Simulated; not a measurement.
## Nudged elastic band of LiMg8O8 (charge +1) (part 3 of 3)

The same run, continued: LiMg8O8 (defect cell, 17 atoms in the cell, total charge +1); DFT LDA, scalar-relativistic, plane waves, PAW, PAW set soft_1, no spin polarisation; cutoff 420 eV, 2×2×2 k-mesh, Fermi–Dirac smearing of 0.02 eV. The structure derives from an entry of the Crystallography Open Database. It belongs to a series of runs on one base structure; here: band between the two ends.

Geometry of the input (Å; fractional positions):
```
0.0000  4.1948  4.1948
4.1948  0.0000  4.1948
4.1948  4.1948  0.0000
Mg -0.0326  0.0112  0.0101
O  0.2509  0.2501  0.2489
Mg 0.0012  -0.0002  0.4989
O  0.2540  0.2417  0.7515
Mg 0.0012  0.5000  -0.0014
O  0.2540  0.7527  0.2405
Mg 0.0012  0.5000  0.4989
O  0.2540  0.7527  0.7515
Mg 0.5124  0.0112  0.0101
O  0.7513  0.2501  0.2489
Mg 0.5124  0.0112  0.4650
O  0.7513  0.2500  0.7485
Mg 0.5124  0.4661  0.0101
O  0.7513  0.7496  0.2489
Mg 0.5010  0.5000  0.4989
O  0.7430  0.7527  0.7515
Li 0.3762  0.8749  0.8738
```

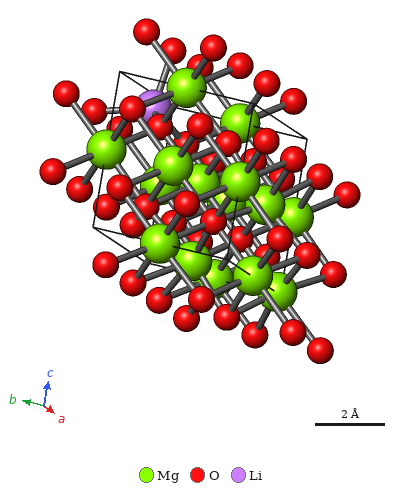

Figure 1. The structure as given in the input (ball-and-stick view of the cell of the calculation, seen at an oblique angle; bonded neighbours outside the cell are drawn too).

## Output, continued
```
  k-point 2: bands = ["-63.9320", "-63.7299", "-62.9904", "-62.9708", "-62.9706", "-62.9650", "-62.9650", "-62.6239", "-35.3707", "-31.6279", "-31.2876", "-31.2715", "-31.2579", "-31.1008", "-31.0988", "-30.4581", "-30.4564", "-30.4465", "-30.4445", "-30.4324", "-30.4292", "-30.4257", "-30.4226", "-30.4138", "-30.4068", "-30.4015", "-30.4013", "-30.3926", "-30.3884", "-30.3860", "-30.1208", "-30.0545", "-30.0524", "-8.4548", "-8.0960", "-7.7440", "-7.5228", "-7.4722", "-7.3276", "-7.2193", "-7.1934", "3.8619", "4.0758", "4.2913", "4.3520", "4.4686", "4.7805", "5.3535", "5.4753", "5.9409", "6.0067", "6.1424", "6.1576", "6.3452", "6.3997", "6.6948", "6.7585", "6.9708", "7.0462", "7.1913", "7.2309", "7.6982", "7.7592", "7.7878", "7.8865", "15.0936", "15.5106", "16.2648", "17.0932", "17.5372", "17.5422", "17.7820", "18.0421", "18.7134", "19.0420", "19.4844", "19.7206", "19.8092", "19.8717", "19.9583", "20.7345", "20.7836"]
  k-point 7: bands = ["-63.9323", "-63.7296", "-62.9905", "-62.9708", "-62.9706", "-62.9651", "-62.9650", "-62.6239", "-35.3733", "-31.5795", "-31.3042", "-31.2872", "-31.2716", "-31.1008", "-31.0980", "-30.4639", "-30.4453", "-30.4424", "-30.4352", "-30.4325", "-30.4301", "-30.4288", "-30.4272", "-30.4233", "-30.4155", "-30.4098", "-30.4025", "-30.3969", "-30.3780", "-30.3768", "-30.1207", "-30.0551", "-30.0505", "-8.3746", "-8.3009", "-7.6845", "-7.5008", "-7.4904", "-7.2933", "-7.2050", "-7.1492", "4.0813", "4.1076", "4.1956", "4.2338", "4.2637", "4.4025", "5.2623", "5.4568", "5.5241", "5.8897", "6.1680", "6.2339", "6.5112", "6.6352", "6.9616", "6.9884", "7.0958", "7.1727", "7.1843", "7.3321", "7.7190", "7.7979", "7.8330", "7.9359", "15.0943", "15.1032", "16.3495", "17.2042", "17.4303", "17.4566", "17.8941", "18.0182", "18.8455", "18.9986", "19.3606", "19.4027", "19.7668", "19.9017", "20.3588", "20.4254", "20.6340"]
this run last wrote the band of iteration 45 to [file]
--- NEB band (9 images, 45 band iterations, 1746 SCF iterations) ---
  forward barrier  = 1.666177 eV
  backward barrier = 1.666163 eV
  lagrangian_above_aufbau_ev (what the smearing adds, to first order; not taken off the barriers): saddle image -0.000000 eV, end points -0.000000 and -0.000000 eV
  climbing image's point = a first-order saddle point (lowest curvatures found: -5.75 and 1.63 eV/Å²)
  energies are F+E_penalty+E_count in eV, relative to image 0
  image     s (Å)  Δ vs image 0  max|band force component| (eV/Å)
      0    0.0000      0.000000                                 —
      1    0.3211      0.214206                          1.259e-2
      2    0.6449      0.766185                          1.641e-2
      3    0.9720      1.380276                          1.609e-2
  *   4    1.3009      1.666177                          1.673e-2
      5    1.6300      1.380175                          1.608e-2
      6    1.9571      0.765929                          1.642e-2
      7    2.2810      0.213956                          1.257e-2
      8    2.6021      0.000014                                 —
  saddle-point geometry (image 4):
  cell:  # Å, volume = 147.6263 Å³
    - [0.0, 4.1948, 4.1948]
    - [4.1948, 0.0, 4.1948]
    - [4.1948, 4.1948, 0.0]
  atoms:
    - { symbol: Mg, position: [0.005322309447042544, 0.002463878939229985, -0.010678482898724029] }
    - { symbol: O, position: [0.23613029718017542, 0.244273350475329, 0.25489340181039455] }
    - { symbol: Mg, position: [0.0003676506956585739, 0.008829596597108181, 0.4903362692481548] }
    - { symbol: O, position: [0.2553099162045867, 0.252440001857234, 0.7368206034720886] }
    - { symbol: Mg, position: [0.00026188938545290696, 0.5092921042758419, -0.010125301866398762] }
    - { symbol: O, position: [0.274995116947045, 0.7357830971694501, 0.21414688447018093] }
    - { symbol: Mg, position: [-0.004702978966591165, 0.5099603634537964, 0.4968036533581593] }
    - { symbol: O, position: [0.23204129526146344, 0.7717092572924826, 0.7274573703012143] }
    - { symbol: Mg, position: [0.5028946318303451, 0.0023632498519748357, -0.01079403408158719] }
    - { symbol: O, position: [0.7639650351217688, 0.24441668857281512, 0.254749896366537] }
    - { symbol: Mg, position: [0.5000762444317319, 0.0253063327734947, 0.4738600883710962] }
    - { symbol: O, position: [0.7257581780821584, 0.2850199513499837, 0.7633838849626102] }
    - { symbol: Mg, position: [0.49981390789333174, 0.41286961892886137, 0.08629737788287495] }
    - { symbol: O, position: [0.745403956738135, 0.7623459807272777, 0.24672643732085164] }
    - { symbol: Mg, position: [0.4979411726641892, 0.5098448498601966, 0.4967030471483662] }
    - { symbol: O, position: [0.7694522948191969, 0.7719006960381645, 0.7272657941487732] }
    - { symbol: Li, position: [0.5009606372643102, 0.7053141518367604, 0.7938527249854085] }
```

## The last band as extended XYZ (Å, eV, eV/Å)
```
17
Lattice="0.0000 4.1948 4.1948 4.1948 0.0000 4.1948 4.1948 4.1948 0.0000" Properties=species:S:1:pos:R:3:forces:R:3 image=0 energy=-19890.70526
Mg    0.0892   -0.0946   -0.0898   -0.0016   0.0014   0.0016
O     2.0930    2.0963    2.1012   -0.0052   0.0058   0.0053
Mg    2.0916    2.0978    0.0041   -0.0065   0.0058  -0.0051
O     4.1663    4.2178    2.0791   -0.0105   0.0113  -0.0117
Mg    2.0916   -0.0007    2.1026   -0.0066  -0.0059   0.0065
O     4.1663    2.0741    4.2227   -0.0105  -0.0110   0.0105
Mg    4.1901    2.0978    2.1026    0.0051   0.0058   0.0064
O     6.3099    4.2177    4.2227    0.0118   0.0113   0.0106
Mg    0.0893    2.1918    2.1967   -0.0017  -0.0016  -0.0014
O     2.0929    4.1955    4.2005   -0.0051  -0.0055  -0.0060
Mg    1.9975    4.1001    2.1967    0.0012   0.0015  -0.0012
O     4.1886    6.2912    4.2004    0.0056   0.0053  -0.0056
Mg    1.9976    2.1918    4.1049    0.0014  -0.0016   0.0018
O     4.1886    4.1955    6.2961    0.0060  -0.0054   0.0051
Mg    4.1901    4.1941    4.1989    0.0050  -0.0058  -0.0051
O     6.3099    6.2690    6.2740    0.0119  -0.0112  -0.0119
Li    7.3355    5.2434    5.2483   -0.0001  -0.0003   0.0002
17
Lattice="0.0000 4.1948 4.1948 4.1948 0.0000 4.1948 4.1948 4.1948 0.0000" Properties=species:S:1:pos:R:3:forces:R:3 image=1 energy=-19890.49106
Mg    0.0579   -0.0713   -0.0380    0.0898  -0.0844  -0.1483
O     2.0966    2.0788    2.0647   -0.0631   0.0372   0.1018
Mg    2.1147    2.0846    0.0159   -0.0898   0.0476  -0.0493
O     4.1200    4.2261    2.0697   -0.0731   0.0934  -0.0941
Mg    2.1064   -0.0196    2.1196   -0.0608   0.0439  -0.0443
O     4.0773    2.0658    4.2300    0.1975   0.0548  -0.0559
Mg    4.2198    2.0795    2.1012   -0.1119   0.0373  -0.0109
O     6.2828    4.1541    4.2091   -0.0315   0.2542   0.0079
Mg    0.0579    2.1395    2.1727    0.0893   0.1470   0.0831
O     2.0966    4.2287    4.2156   -0.0636  -0.0961  -0.0337
Mg    2.0098    4.0838    2.2103   -0.1645   0.0047   0.0022
O     4.2449    6.2872    4.2032   -0.2754   0.0365  -0.0364
Mg    2.0094    2.2863    4.0060   -0.1036  -0.3438   0.3557
O     4.2071    4.1728    6.3177   -0.1103   0.0324  -0.0328
Mg    4.2189    4.1940    4.2158   -0.1109   0.0111  -0.0375
O     6.2828    6.2824    6.3391   -0.0317  -0.0127  -0.2620
Li    7.1305    5.2936    5.1995    0.9135  -0.2633   0.2547
17
Lattice="0.0000 4.1948 4.1948 4.1948 0.0000 4.1948 4.1948 4.1948 0.0000" Properties=species:S:1:pos:R:3:forces:R:3 image=2 energy=-19889.93908
Mg    0.0212   -0.0513   -0.0016    0.1077  -0.1076  -0.1359
O     2.0971    2.0692    2.0389   -0.0889   0.0332   0.0919
Mg    2.1221    2.0721    0.0272   -0.0328   0.0526  -0.0527
O     4.1236    4.2021    2.0924   -0.1876   0.1448  -0.1446
Mg    2.1084   -0.0315    2.1301   -0.0569   0.0368  -0.0358
O     4.0128    2.0523    4.2423    0.1103   0.0413  -0.0414
Mg    4.2328    2.0681    2.1046   -0.0980   0.0182  -0.0378
O     6.2756    4.0907    4.2071   -0.1118   0.2696  -0.0134
Mg    0.0209    2.1016    2.1514    0.1096   0.1357   0.1071
O     2.0971    4.2526    4.2235   -0.0890  -0.0856  -0.0286
Mg    2.0343    4.0826    2.2097   -0.2734  -0.0088   0.0154
O     4.2974    6.2771    4.2119   -0.4149   0.0803  -0.0805
Mg    2.0194    2.3731    3.9171   -0.2701  -0.3547   0.3661
O     4.2193    4.1626    6.3265   -0.1419   0.0073  -0.0077
Mg    4.2316    4.1893    4.2260   -0.0958   0.0370  -0.0187
O     6.2755    6.2840    6.4022   -0.1103   0.0047  -0.2811
Li    6.8899    5.3597    5.1333    1.6439  -0.3048   0.2978
17
Lattice="0.0000 4.1948 4.1948 4.1948 0.0000 4.1948 4.1948 4.1948 0.0000" Properties=species:S:1:pos:R:3:forces:R:3 image=3 energy=-19889.32498
Mg   -0.0109   -0.0349    0.0212    0.0419  -0.0664  -0.0509
O     2.0965    2.0630    2.0225   -0.0615   0.0129   0.0340
Mg    2.1130    2.0631    0.0351    0.0215   0.0238  -0.0241
O     4.1398    4.1766    2.1165   -0.1229   0.0616  -0.0618
Mg    2.1028   -0.0382    2.1355   -0.0308   0.0120  -0.0100
O     3.9793    2.0454    4.2479   -0.1056  -0.0340   0.0341
Mg    4.2333    2.0632    2.1105   -0.0267  -0.0156  -0.0456
O     6.2791    4.0448    4.2084   -0.1187   0.0945  -0.0132
Mg   -0.0116    2.0772    2.1334    0.0464   0.0511   0.0671
O     2.0965    4.2674    4.2281   -0.0615  -0.0249  -0.0083
Mg    2.0643    4.0837    2.2070   -0.2173  -0.0061   0.0106
O     4.3511    6.2630    4.2249   -0.2961   0.0754  -0.0763
Mg    2.0484    2.4332    3.8554   -0.2977  -0.1120   0.1189
O     4.2276    4.1596    6.3282   -0.0981  -0.0215   0.0210
Mg    4.2322    4.1824    4.2297   -0.0241   0.0445   0.0147
O     6.2790    6.2817    6.4469   -0.1201   0.0087  -0.0991
Li    6.6045    5.4106    5.0820    1.4715  -0.1039   0.0890
17
Lattice="0.0000 4.1948 4.1948 4.1948 0.0000 4.1948 4.1948 4.1948 0.0000" Properties=species:S:1:pos:R:3:forces:R:3 image=4 energy=-19889.03908
Mg   -0.0345   -0.0225    0.0327   -0.0006  -0.0017   0.0081
O     2.0939    2.0597    2.0152    0.0000   0.0001  -0.0015
Mg    2.0939    2.0584    0.0386    0.0000   0.0050  -0.0051
O     4.1498    4.1618    2.1299   -0.0017  -0.0081   0.0076
Mg    2.0939   -0.0414    2.1375    0.0000  -0.0013   0.0027
O     3.9848    2.0519    4.2400   -0.0087  -0.0007   0.0004
Mg    4.2232    2.0643    2.1195   -0.0018  -0.0087   0.0014
O     6.2887    4.0249    4.2105    0.0000  -0.0012   0.0001
Mg   -0.0354    2.0643    2.1195    0.0018  -0.0087   0.0014
O     2.0939    4.2733    4.2300    0.0000   0.0088   0.0040
Mg    2.0939    4.0855    2.2039    0.0000   0.0102  -0.0051
O     4.3978    6.2467    4.2400    0.0087  -0.0007   0.0004
Mg    2.0939    2.4586    3.8285    0.0000   0.0165  -0.0080
O     4.2329    4.1618    6.3247    0.0017  -0.0081   0.0076
Mg    4.2223    4.1723    4.2275    0.0006  -0.0017   0.0081
O     6.2887    6.2784    6.4657    0.0000  -0.0055  -0.0055
Li    6.2887    5.4315    5.0601    0.0000   0.0059  -0.0167
17
Lattice="0.0000 4.1948 4.1948 4.1948 0.0000 4.1948 4.1948 4.1948 0.0000" Properties=species:S:1:pos:R:3:forces:R:3 image=5 energy=-19889.32509
Mg   -0.0444   -0.0139    0.0337    0.0242   0.0445   0.0147
O     2.0913    2.0615    2.0214    0.0615   0.0130   0.0340
Mg    2.0748    2.0617    0.0340   -0.0215   0.0238  -0.0241
O     4.1550    4.1581    2.1323    0.0981  -0.0215   0.0210
Mg    2.0850   -0.0396    2.1344    0.0308   0.0120  -0.0100
O     4.0315    2.0667    4.2237    0.2962   0.0754  -0.0763
Mg    4.1994    2.0758    2.1323   -0.0464   0.0511   0.0671
O     6.2983    4.0434    4.2072    0.1187   0.0945  -0.0132
Mg   -0.0455    2.0618    2.1094    0.0267  -0.0156  -0.0456
O     2.0913    4.2659    4.2270    0.0615  -0.0249  -0.0083
Mg    2.1235    4.0823    2.2059    0.2173  -0.0061   0.0106
O     4.4033    6.2387    4.2468    0.1055  -0.0340   0.0341
Mg    2.1395    2.4318    3.8543    0.2977  -0.1121   0.1189
O     4.2428    4.1751    6.3102    0.1230   0.0616  -0.0619
Mg    4.1987    4.1585    4.2148   -0.0419  -0.0664  -0.0509
O     6.2984    6.2803    6.4458    0.1201   0.0087  -0.0992
Li    5.9729    5.4092    5.0809   -1.4716  -0.1040   0.0890
17
Lattice="0.0000 4.1948 4.1948 4.1948 0.0000 4.1948 4.1948 4.1948 0.0000" Properties=species:S:1:pos:R:3:forces:R:3 image=6 energy=-19889.93933
Mg   -0.0438   -0.0084    0.0289    0.0958   0.0370  -0.0188
O     2.0907    2.0663    2.0367    0.0889   0.0332   0.0919
Mg    2.0657    2.0692    0.0250    0.0328   0.0526  -0.0528
O     4.1633    4.1597    2.1295    0.1419   0.0073  -0.0077
Mg    2.0794   -0.0344    2.1278    0.0569   0.0368  -0.0358
O     4.0853    2.0794    4.2097    0.4149   0.0803  -0.0805
Mg    4.1669    2.0987    2.1492   -0.1096   0.1357   0.1071
O     6.3018    4.0878    4.2048    0.1117   0.2696  -0.0134
Mg   -0.0450    2.0652    2.1024    0.0980   0.0182  -0.0378
O     2.0907    4.2497    4.2212    0.0890  -0.0856  -0.0286
Mg    2.1535    4.0797    2.2075    0.2734  -0.0088   0.0154
O     4.3697    6.2442    4.2400   -0.1103   0.0413  -0.0415
Mg    2.1684    2.3702    3.9148    0.2700  -0.3548   0.3662
O     4.2590    4.1992    6.2849    0.1876   0.1448  -0.1446
Mg    4.1666    4.1406    4.1910   -0.1077  -0.1076  -0.1359
O     6.3020    6.2811    6.4000    0.1103   0.0047  -0.2812
Li    5.6874    5.3567    5.1311   -1.6438  -0.3048   0.2978
17
Lattice="0.0000 4.1948 4.1948 4.1948 0.0000 4.1948 4.1948 4.1948 0.0000" Properties=species:S:1:pos:R:3:forces:R:3 image=7 energy=-19890.49130
Mg   -0.0311   -0.0052    0.0176    0.1109   0.0111  -0.0375
O     2.0912    2.0745    2.0613    0.0631   0.0372   0.1018
Mg    2.0731    2.0803    0.0125    0.0898   0.0476  -0.0493
O     4.1756    4.1685    2.1195    0.1102   0.0324  -0.0328
Mg    2.0814   -0.0240    2.1162    0.0608   0.0439  -0.0443
O     4.1378    2.0880    4.1998    0.2753   0.0365  -0.0364
Mg    4.1299    2.1352    2.1693   -0.0893   0.1470   0.0831
O     6.2946    4.1498    4.2058    0.0314   0.2541   0.0079
Mg   -0.0320    2.0752    2.0978    0.1119   0.0373  -0.0109
O     2.0912    4.2243    4.2122    0.0635  -0.0960  -0.0337
Mg    2.1780    4.0795    2.2070    0.1644   0.0047   0.0021
O     4.3053    6.2563    4.2266   -0.1975   0.0548  -0.0559
Mg    2.1785    2.2819    4.0026    0.1035  -0.3437   0.3556
O     4.2626    4.2218    6.2612    0.0730   0.0934  -0.0941
Mg    4.1298    4.1192    4.1534   -0.0898  -0.0844  -0.1482
O     6.2946    6.2781    6.3357    0.0316  -0.0127  -0.2619
Li    5.4468    5.2892    5.1962   -0.9130  -0.2632   0.2545
17
Lattice="0.0000 4.1948 4.1948 4.1948 0.0000 4.1948 4.1948 4.1948 0.0000" Properties=species:S:1:pos:R:3:forces:R:3 image=8 energy=-19890.70525
Mg   -0.0022   -0.0064   -0.0003   -0.0064  -0.0069  -0.0061
O     2.0949    2.0906    2.0968    0.0058   0.0061   0.0058
Mg    2.0963    2.0921   -0.0003    0.0059   0.0053  -0.0061
O     4.1941    4.1898    2.0967   -0.0060  -0.0057   0.0061
Mg    2.0963   -0.0064    2.0982    0.0059  -0.0069   0.0062
O     4.1940    2.0906    4.1959   -0.0058   0.0062  -0.0058
Mg    4.0986    2.1861    2.1922    0.0019  -0.0020  -0.0019
O     6.2675    4.2118    4.2180   -0.0128   0.0136   0.0130
Mg   -0.0022    2.0921    2.0982   -0.0063   0.0053   0.0062
O     2.0948    4.1898    4.1960    0.0061  -0.0057  -0.0060
Mg    2.1903    4.0943    2.1922   -0.0020   0.0018  -0.0019
O     4.2161    6.2632    4.2181    0.0130  -0.0122   0.0128
Mg    2.1903    2.1860    4.1005   -0.0019  -0.0020   0.0019
O     4.2161    4.2118    6.2695    0.0132   0.0136  -0.0130
Mg    4.0985    4.0943    4.1004    0.0019   0.0018   0.0019
O     6.2675    6.2632    6.2694   -0.0126  -0.0122  -0.0128
Li    5.2418    5.2375    5.2438   -0.0001  -0.0003  -0.0001
```

Cost: the LDA path search behind this (17 atoms in its input) needed 21 min of wall time on one thread of Arm Neoverse V1, with a peak memory of 0.69 GiB. The command was `dft run input.yaml --threads 1 --pin off --max-ram 3072MiB --backend cpu --events-out ev --progress --plain --runs-dir out`. The host was shared, and the program was a development build.
